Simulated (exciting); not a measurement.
**A series of single points on Cr**

System: Cr (Im-3m, 1 atom in the cell).
Method: Kohn-Sham DFT of a periodic cell, PBE, all-electron LAPW+lo, shipped species files, spin-polarised (exciting sodium).

The 7 runs differ only in the geometry, by an even scaling of the cell at fixed fractional positions. The structure derives from a Materials Project entry.

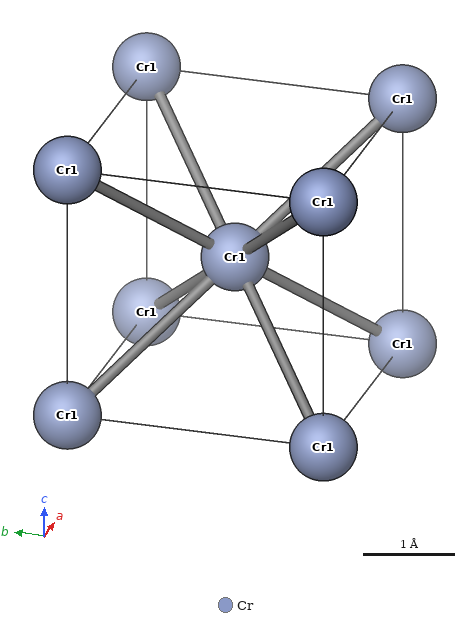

Figure 1. The structure of run 4 (ball-and-stick view of the cell 2 times as large as that of the calculation, set on its symmetry axes, seen at an oblique angle; atoms are numbered from 1 in the order of the input).

### Input of run 4
```
<input>
  <title>Cr</title>
  <structure speciespath="./" tshift="false">
    <crystal scale="1">
      <basevect>-2.805203336453 2.805203336453 2.805203336453</basevect>
      <basevect>2.805203336453 -2.805203336453 2.805203336453</basevect>
      <basevect>2.805203336453 2.805203336453 -2.805203336453</basevect>
    </crystal>
    <species speciesfile="Cr.xml" rmt="2">
      <atom coord="0.000000000000 0.000000000000 0.000000000000" bfcmt="0 0 -8"/>
    </species>
  </structure>
  <groundstate do="fromscratch" ngridk="12 12 12" rgkmax="9" gmaxvr="14" lmaxapw="10" lmaxmat="10" lmaxvr="8" xctype="GGA_PBE" stype="Fermi Dirac" swidth="0.00183747" nempty="20" ValenceRelativity="iora*" epsengy="1e-05" epspot="1e-05" maxscl="90" tforce="true" outputlevel="normal">
    <spin reducebf="0.5"/>
  </groundstate>
</input>
```

Command:
```bash
OMP_NUM_THREADS=1 exciting_smp
```

Run 3 has the same physical settings and fractional positions; its lattice vectors (Å) are:
```
  -1.474487    1.474487    1.474487
   1.474487   -1.474487    1.474487
   1.474487    1.474487   -1.474487
```

### Results, with one run withheld

| run | volume per atom (Å³) | free energy per atom, from the lowest run given (meV) |
| --- | --- | --- |
| 1 | 12.299 | 0.00 |
| 2 | 12.561 | 26.57 |
| 3 | 12.823 | ? |
| 4 | 13.084 | 97.01 |
| 5 | 13.346 | 139.57 |
| 6 | 13.608 | 186.20 |
| 7 | 13.870 | 236.62 |

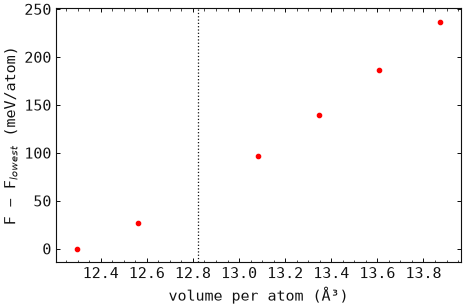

Figure 2. Free energy per atom of the runs given; the dotted line marks run 3.

Fit the runs given and predict run 3.

A cubic polynomial in V^(−2/3) (the Birch–Murnaghan form), fitted to the 6 runs given, misses them by at most 0.06 meV per atom. With x = V^(−2/3) − 0.17987 Å⁻², it reads F = 100.81 − 17012 x + 5.2039e+05 x² + 6.3565e+05 x³ (meV per atom). At run 3 it gives 59.22 meV per atom, and the run itself gives 59.18. The fit has no minimum inside this range.

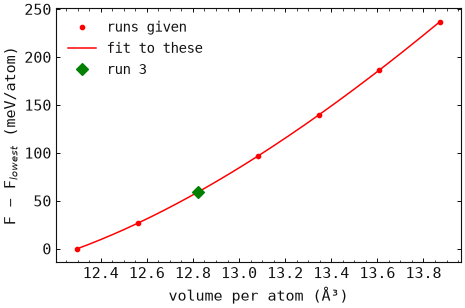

Figure 3. The fit and the withheld run.

### Some lines of the output (run 3)
```
[...]
 Total energy                               :     -1050.88788123
 Fermi energy                               :         0.40016630
 DOS at Fermi energy (states/Ha/cell)       :        18.23110357
 Absolute change in total energy   (target) :  0.123293E-04  ( 0.100000E-04)
 Total energy                               :     -1050.88787707
 DOS at Fermi energy (states/Ha/cell)       :        18.23111347
 Absolute change in total energy   (target) :  0.415927E-05  ( 0.100000E-04)
 Total energy                               :     -1050.88787659
 Fermi energy                               :         0.40016632
 DOS at Fermi energy (states/Ha/cell)       :        18.23111099
 Absolute change in total energy   (target) :  0.486697E-06  ( 0.100000E-04)
 Total energy                               :     -1050.88787766
 Fermi energy                               :         0.40016631
 DOS at Fermi energy (states/Ha/cell)       :        18.23109772
```

Notes: Points of doubt noted for this run: forces with spin.

Wall-clock times: PBE equation of state (6 runs), 59 to 69 s each; PBE single point, 65 s. They ran on one thread of Arm Neoverse V1. This isn't a like-for-like benchmark. The hosts were shared with other jobs.
